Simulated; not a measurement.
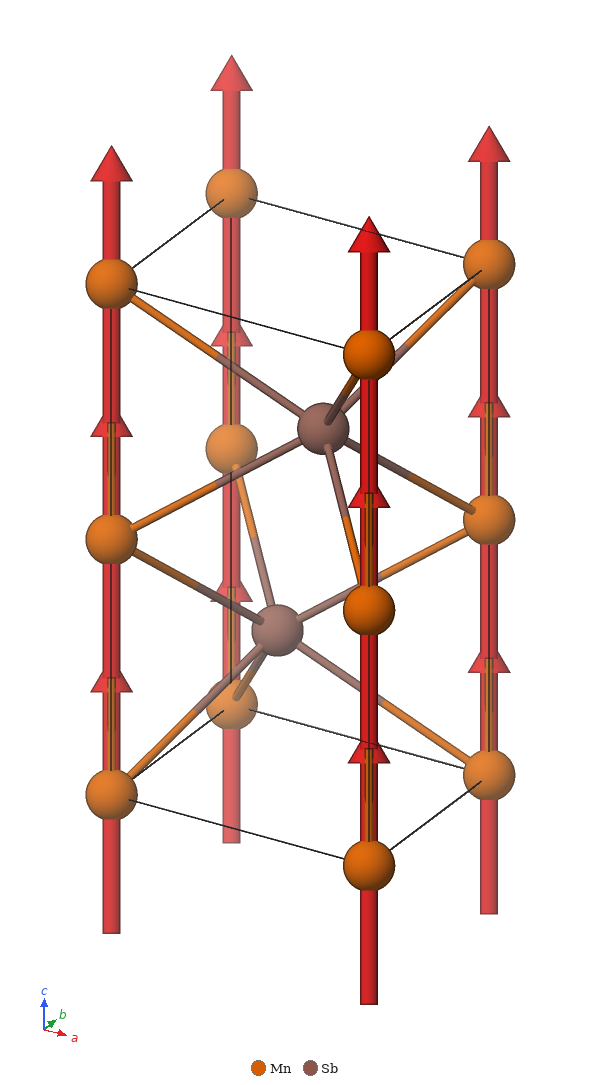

The crystal in a ball-and-stick representation, seen slightly off an axis. The edges of the simulation cell are marked. Arrows are the site magnetic moments above 0.25 μB; longer means larger, and red and blue are up and down (without spin-orbit coupling the axis itself is arbitrary).

This is the state reached for MnSb. Results below were computed with DFT PBE, scalar-relativistic, plane waves, PAW; the settings were E_cut = 420 eV, Brillouin-zone sampling on a 12×12×8 mesh, Gaussian smearing of 0.1 eV, collinear spins.

> Classify the order and state the moments.

Ferromagnetic (within this cell). Site moments: 2 Mn +3.1 μB. The net spin moment of the whole cell is 6.2 μB.

The structure comes from a structure as deposited in the Crystallography Open Database. The cell was then strained or its atoms displaced on purpose. It was relaxed at fixed volume with DFT PBE, scalar-relativistic, plane waves, PAW.

Run time: a run of the PBE fixed-volume relaxation behind this (4 atoms in its input) needed 22 s (wall time) on one thread of AMD EPYC 9R05 (Zen 5), with a peak memory of 0.71 GiB. The host was shared, so the time is rough. The program was a development build.
